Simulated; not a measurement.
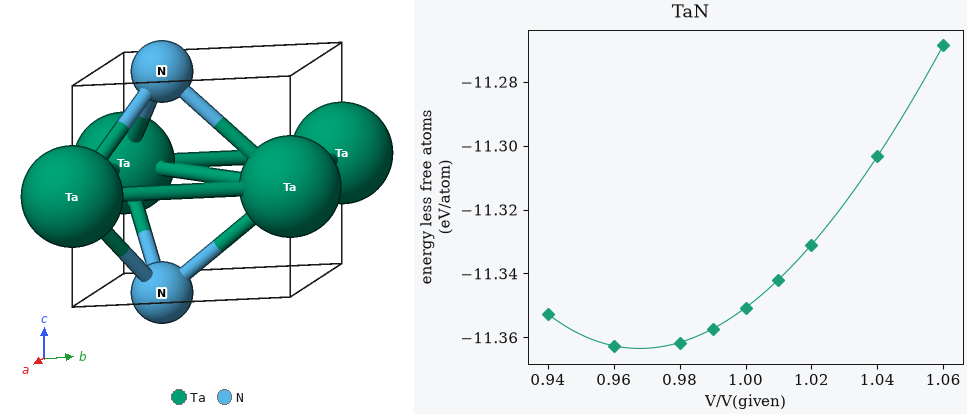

The plot gives the computed energy less free atoms against V/V(given) for TaN, space group P-6m2 (No. 187). The conventional cell is drawn beside the plot.

The given structure:
```yaml
crystal:
  lattice:
    - [2.93800, 0.00000, 0.00000]
    - [-1.46900, 2.54438, 0.00000]
    - [0.00000, 0.00000, 2.88300]
  atoms:
    - { symbol: Ta, position: [0.33333, 0.66667, 0.50000] }
    - { symbol: N, position: [0.00000, 0.00000, 0.00000] }
```

Computed with an electronic-structure code: periodic Kohn-Sham DFT of a crystal at fixed atoms, scaled to the stated factor times the given cell; pressure positive in compression, energy less spherical unpolarised free atoms. Level: LDA.

```
           setting              value
            method  all-electron LAPW
        relativity             scalar
            k mesh           12×12×10
       occupations        Fermi–Dirac
    smearing width            0.02 eV
basis error target    0.25 (meV/atom)
           nucleus           Gaussian
```

V(given) is 10.78 Å³/atom.

From this curve and the settings, what does the calculation give for the pressure at the same points?

The pressure falls from 11.8 GPa at V/V(given) 0.94 to −28.3 GPa at 1.06, and changes sign near 0.97.

| V/V(given) | pressure (GPa) |
| --- | --- |
| 0.94 | 11.8 |
| 0.96 | 3.2 |
| 0.98 | −4.6 |
| 0.99 | −8.1 |
| 1.00 | −11.5 |
| 1.01 | −14.7 |
| 1.02 | −17.7 |
| 1.04 | −23.3 |
| 1.06 | −28.3 |

Limits of the calculation: no spin-orbit coupling on heavy atoms; the atomic fractions, and in a volume scan the shape, are frozen while scaling, which makes layered, chain and framework solids too stiff.

Run times: 9 timed runs behind this (inputs of 2 atoms) took 40 to 65 s of wall time each (median 53 s), on one thread of Intel Xeon Platinum 8488C (Sapphire Rapids). Launch command: `dft run input.yaml --threads 1 --pin off --max-ram 3072MiB --backend cpu --events-out ev --progress --plain --runs-dir out`. The hosts were shared, and the program was a development build.
